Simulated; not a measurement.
**Run report: YbSe, band-structure calculation**

YbSe (Fm-3m, 2 atoms in the cell), computed with DFT, LDA, all-electron LAPW, scalar-relativistic, no spin polarisation.

The structure derives from an entry of the Crystallography Open Database. It belongs to a series of runs on one base structure; here: functional lda. Figures and captions count atoms from 1; the log counts them from 0 in places.

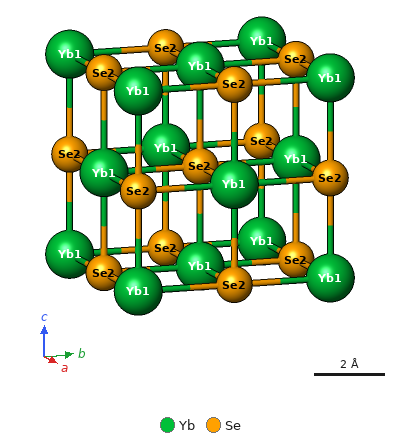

Fig. 1: The structure (ball-and-stick view of the cell 4 times as large as that of the calculation, set on its symmetry axes, seen slightly off an axis; atoms are numbered from 1 in the order of the input).

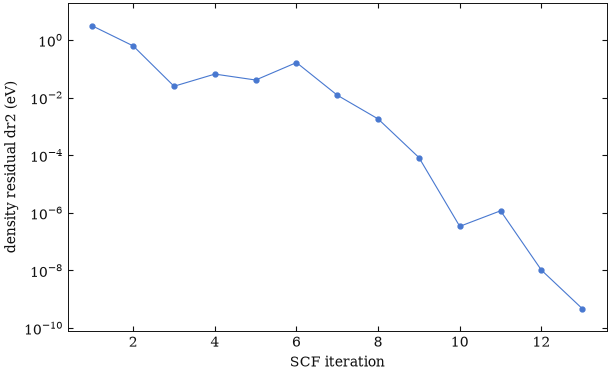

Fig. 2: Convergence of the self-consistent field: density residual dr2 against the SCF iteration. The residual falls unevenly and jumps up by a factor of two or more 3 times on the way down.

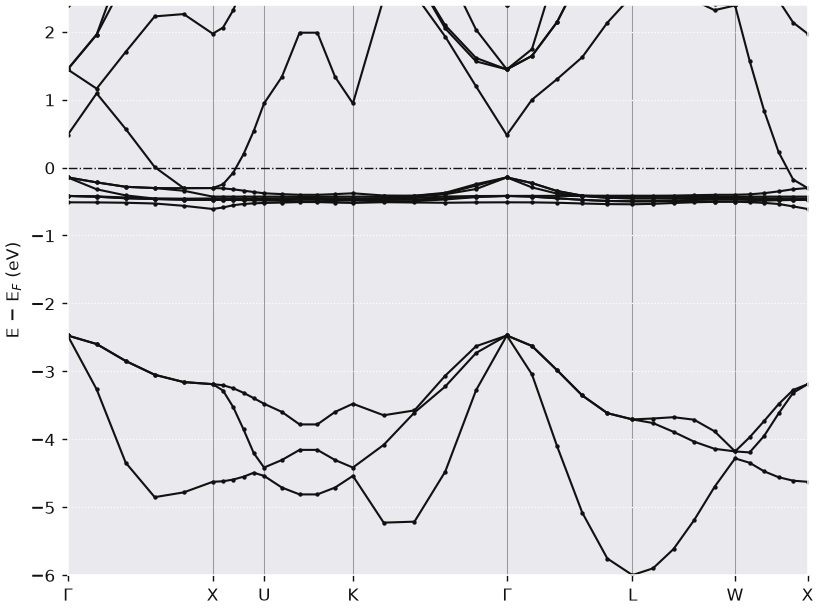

Fig. 3: Band structure along Γ–X–U–K–Γ–L–W–X, with energies from the Fermi level. Bands cross the Fermi level: a metal at this level of theory.

These pictures come from the run below.

**Input file**
```yaml
crystal:
  lattice:
    - [0.0, 2.9335, 2.9335]
    - [2.9335, 0.0, 2.9335]
    - [2.9335, 2.9335, 0.0]
  atoms:
    - { symbol: Yb, position: [0.0, 0.0, 0.0] }
    - { symbol: Se, position: [0.5, 0.5, 0.5] }
kpoints:
  mp_grid: { grid: [11, 11, 11] }
  band_path:
    path:
      - [0.0, 0.0, 0.0]
      - [0.5, 0.0, 0.5]
      - [0.625, 0.25, 0.625]
      - [0.375, 0.375, 0.75]
      - [0.0, 0.0, 0.0]
      - [0.5, 0.5, 0.5]
      - [0.5, 0.25, 0.75]
      - [0.5, 0.0, 0.5]
    npoints: 5
scf:
  occupations: { method: fermi_dirac, width: 0.08 }
hamiltonian:
  xc: lda
  pseudopotentials: { kind: all_electron, lapw: { basis_error: 0.00025 } }
output:
  forces: true
  stress: true
  eigenvalues: true
```

Launch command:
```bash
dft run input.yaml --threads 1 --pin off --max-ram 3072MiB --backend cpu --events-out ev --progress --plain --runs-dir out
```

**What the program printed**
```
LAPW: plane waves up to 8.667 Å⁻¹, error target 2.5e-4 eV per atom; small_component_spin mean_spin; Se in spheres of 1.321 Å, 24 of its electrons in bands, Dirac shells []; Yb in spheres of 1.612 Å, 34 of its electrons in bands, Dirac shells [] (how accurate: hamiltonian.pseudopotentials.lapw.basis_error, Limitations)
Engine: dft, x86_64-unknown-linux-gnu
Pseudopotentials: kind: all_electron
Pseudopotential: Yb, LAPW, valence charge 34, lapw/all_electron/scalar/gaussian/Yb, Koelling and Harmon's equation, gaussian nucleus
Pseudopotential: Se, LAPW, valence charge 24, lapw/all_electron/scalar/gaussian/Se, Koelling and Harmon's equation, gaussian nucleus
Functional definition: SPW92
  exchange = slater_x
  correlation = pw_c
Crystal: 2 atoms, lattice volume = 50.488 Å³
Basis set: ecut = 286.21948706683 eV, 537 PW (Γ), exchange–correlation at level 2
Bands: 35, of which v1, the nominal top of the filled ones, is band 29 counted from 1 (28 counted from 0)
Symmetry: 48 space group operations
Space group: Fm-3m (ITA 225), of the structure as read, at distance tolerance 3.7e-5 Å
k-points: 56 of 1331
Non-local potential: Yb, projectors of the file, none
Non-local potential: Se, projectors of the file, none
Initial density: superposition of atomic densities (chi_scale 0.1, normalization cell)
Initial wavefunctions: plane waves of lowest kinetic energy (no species holds an atomic orbital)
Functional: x = slater, c = lda
iter 1 solved again at ethr=5.36e-3 eV; its pass at ethr=1.00e-1 eV (dr2=3.11e0 eV) is discarded
SCF iter   1: F=—  HF=-448354.696839 eV  |F-HF|=—  |Δ(HF+E_count)|=         —  Δρ=5.40e-2  dr2=3.11e0  ethr=5.36e-3  ⟨swp⟩=2.0  Hψ=12114  notcnv=0
preconditioner: auto → LDOS  [metal: Δε(μ)=0.020 eV  Ē_g=10.214 eV  σ=0.080 eV  W_gap=0.06  n_scr=14 (ndim 8)  ℏωp=27.7 eV  f_vac=0.039  D(μ)=10.31/eV (n_scr^D=180)  β→1.0]
SCF iter   2: F=—  HF=-448354.319874 eV  |F-HF|=—  |Δ(HF+E_count)|=   3.77e-1  Δρ=2.56e-2  dr2=6.28e-1  ethr=5.36e-3  ⟨swp⟩=2.0  Hψ=5875  notcnv=0
preconditioner: auto → none  [insulator: Δε(μ)=1.217 eV  Ē_g=11.992 eV  σ=0.080 eV  W_gap=1.00  n_scr=14 (ndim 8)  ℏωp=27.7 eV  f_vac=0.225  D(μ)=0.00/eV (n_scr^D=0)  ε∞_Penn≈6.3  β→0.5]
iter 3 solved again at ethr=4.32e-5 eV; its pass at ethr=1.08e-3 eV (dr2=2.50e-2 eV) is discarded
SCF iter   3: F=—  HF=-448353.839982 eV  |F-HF|=—  |Δ(HF+E_count)|=   4.80e-1  Δρ=8.91e-3  dr2=2.50e-2  ethr=4.32e-5  ⟨swp⟩=2.0  Hψ=10194  notcnv=0
SCF iter   4: F=—  HF=-448353.311368 eV  |F-HF|=—  |Δ(HF+E_count)|=   5.29e-1  Δρ=8.96e-3  dr2=6.61e-2  ethr=4.31e-5  ⟨swp⟩=3.0  Hψ=6393  notcnv=0
SCF iter   5: F=—  HF=-448353.073665 eV  |F-HF|=—  |Δ(HF+E_count)|=         —  Δρ=7.23e-3  dr2=4.11e-2  ethr=4.31e-5  ⟨swp⟩=2.0  Hψ=5885  notcnv=0
the basis was enlarged: its passes take 284.0 KiB over the memory plan, 1 of 1 planned eigensolver slots
SCF iter   6: F=—  HF=-448353.194056 eV  |F-HF|=—  |Δ(HF+E_count)|=   1.20e-1  Δρ=1.33e-2  dr2=1.66e-1  ethr=4.31e-5  ⟨swp⟩=3.0  Hψ=6739  notcnv=0  recentre
SCF iter   7: F=—  HF=-448352.973606 eV  |F-HF|=—  |Δ(HF+E_count)|=   2.20e-1  Δρ=3.63e-3  dr2=1.22e-2  ethr=4.31e-5  ⟨swp⟩=2.1  Hψ=5855  notcnv=0
SCF iter   8: F=—  HF=-448352.956170 eV  |F-HF|=—  |Δ(HF+E_count)|=   1.74e-2  Δρ=1.40e-3  dr2=1.83e-3  ethr=2.10e-5  ⟨swp⟩=2.0  Hψ=5566  notcnv=0
SCF iter   9: F=—  HF=-448352.952887 eV  |F-HF|=—  |Δ(HF+E_count)|=   3.28e-3  Δρ=2.98e-4  dr2=8.35e-5  ethr=3.16e-6  ⟨swp⟩=2.0  Hψ=5896  notcnv=0
SCF iter  10: F=—  HF=-448352.952720 eV  |F-HF|=—  |Δ(HF+E_count)|=   1.67e-4  Δρ=2.93e-5  dr2=3.40e-7  ethr=1.44e-7  ⟨swp⟩=2.0  Hψ=5896  notcnv=0
SCF iter  11: F=—  HF=-448352.952722 eV  |F-HF|=—  |Δ(HF+E_count)|=   2.20e-6  Δρ=3.75e-5  dr2=1.18e-6  ethr=5.85e-10  ⟨swp⟩=3.0  Hψ=6222  notcnv=0
SCF iter  12: F=—  HF=-448352.952719 eV  |F-HF|=—  |Δ(HF+E_count)|=   2.43e-6  Δρ=3.96e-6  dr2=1.03e-8  ethr=5.85e-10  ⟨swp⟩=2.8  Hψ=5978  notcnv=0
SCF iter  13: F=-448352.952719 eV  HF=-448352.952719 eV  |F-HF|=2.79e-8  |Δ(HF+E_count)|=   2.13e-8  Δρ=9.52e-7  dr2=4.74e-10  ethr=1.78e-11  ⟨swp⟩=2.0  Hψ=5897  notcnv=0
SCF 1 converged in 13 iterations: F = -448352.952719 eV  dr2 = 4.74e-10
NSCF: frozen V_eff on 36 k-points
SCF converged after 13 iterations
Free energy (F): -448352.952719 eV
Harris-Foulkes:  -448352.952719 eV  (|F-HF|=2.79e-8)
Internal energy: -448352.916569 eV  (E = F + TS)
E sigma→0 (E₀):  -448352.934644 eV
Entropy (-TS):   -0.036150 eV (-18.075 meV/atom)
Fermi energy:    13.511222 eV
--- Per-component energies (eV) ---
  E_band       = -3055.114040
  E_kinetic    = 490218.160298
  E_xc         = -10077.784270
  E_electrostatic = -928493.292597  (all electrons and nuclei)
  E_smearing   = -0.036150  (= −TS)
  E_closure    = 0.000000  (closes the sum)
  E_atoms      = -448342.579104  (free atoms, spherical and without spin; not in F)
  Σ components = -448352.952719   (vs F -448352.952719, Δ=0.00e0)
  Basis errors (estimates in eV, not in F): energy 5.2e-5 per atom: plane waves 4.3e-5 (2.4e-5 summed), levels above the bands 2.3e-41, relativity 1.7e-9, radial functions 8.8e-6, core shells 3.0e-7; eigenvalues (radial functions only) 2.9e-7; not estimated: angular momenta, meshes, grids; target (lapw.basis_error) 2.5e-4; muffin-tin radii Se 1.321 Å, Yb 1.612 Å
--- Forces (eV/Å), atoms counted from 1 ---
  atom   1  Yb    -0.00000000    -0.00000000    -0.00000000
  atom   2  Se     0.00000000    -0.00000000    -0.00000000
  max |Σ_I F_I| component: 4.86e-30 eV/Å
--- Stress (GPa, compression-positive) ---
       -5.800912      -0.000000       0.000000
       -0.000000      -5.800912       0.000000
        0.000000       0.000000      -5.800912
  P = ⅓ Tr σ = -5.8009 GPa (-58.009 kbar)
--- Band table (eV; the first three rows and the last of 56) ---
  k-point 0: bands = ["-194.0352", "-161.4046", "-161.4046", "-161.3957", "-161.3957", "-161.3957", "-134.0720", "-134.0720", "-134.0720", "-38.1366", "-34.8371", "-34.8371", "-34.8297", "-34.8297", "-34.8297", "-10.5177", "-10.5177", "-10.5177", "-0.8066", "11.0385", "11.0385", "11.0385", "12.9993", "13.0932", "13.0932", "13.0932", "13.3659", "13.3659", "13.3659", "13.9897", "14.9561", "14.9561", "14.9561", "15.9093", "15.9093"]
  k-point 1: bands = ["-194.0352", "-161.4046", "-161.4046", "-161.3957", "-161.3957", "-161.3957", "-134.0720", "-134.0720", "-134.0720", "-38.1363", "-34.8371", "-34.8371", "-34.8297", "-34.8297", "-34.8297", "-10.5317", "-10.5187", "-10.5187", "-0.7417", "10.5524", "10.9096", "10.9096", "12.9983", "13.0843", "13.0843", "13.0935", "13.2315", "13.2942", "13.2942", "14.4597", "15.1224", "15.1224", "15.1872", "16.2281", "16.2281"]
  k-point 2: bands = ["-194.0352", "-161.4046", "-161.4046", "-161.3957", "-161.3957", "-161.3957", "-134.0720", "-134.0720", "-134.0720", "-38.1355", "-34.8371", "-34.8371", "-34.8297", "-34.8297", "-34.8297", "-10.5686", "-10.5213", "-10.5213", "-0.5625", "9.6046", "10.5986", "10.5986", "12.9941", "13.0635", "13.0635", "13.0941", "13.1388", "13.1832", "13.1832", "14.7691", "15.5441", "15.5441", "16.2069", "17.0581", "17.0581"]
  k-point 55: bands = ["-194.0352", "-161.4046", "-161.4046", "-161.3957", "-161.3957", "-161.3957", "-134.0720", "-134.0720", "-134.0720", "-38.1321", "-34.8370", "-34.8366", "-34.8296", "-34.8296", "-34.8295", "-10.6105", "-10.6077", "-10.5702", "-0.0200", "9.0284", "9.2636", "9.5879", "13.0047", "13.0129", "13.0417", "13.0457", "13.0624", "13.0828", "13.1112", "15.4905", "16.2978", "16.5803", "18.2507", "18.7521", "20.5094"]
```

**Summary**

- outcome: converged
- space group (tolerance 0.01 Å): Fm-3m (225)
- electrons in bands (core shells apart): 58
- free energy: −448352.9527 eV
- Fermi energy: 13.511 eV
- pressure: −5.80 GPa
- electronic character: metal
- largest force (length of the vector): under 0.001 eV/Å
- hardware: 1 thread of Intel Xeon @ 2.50GHz (Skylake/Cascade Lake), 64 GiB of memory available, shared host
- wall time: 43 s
- peak memory: 0.52 GiB

The cell is under a tension of 5.8 GPa at this level, so it is not at its equilibrium volume.
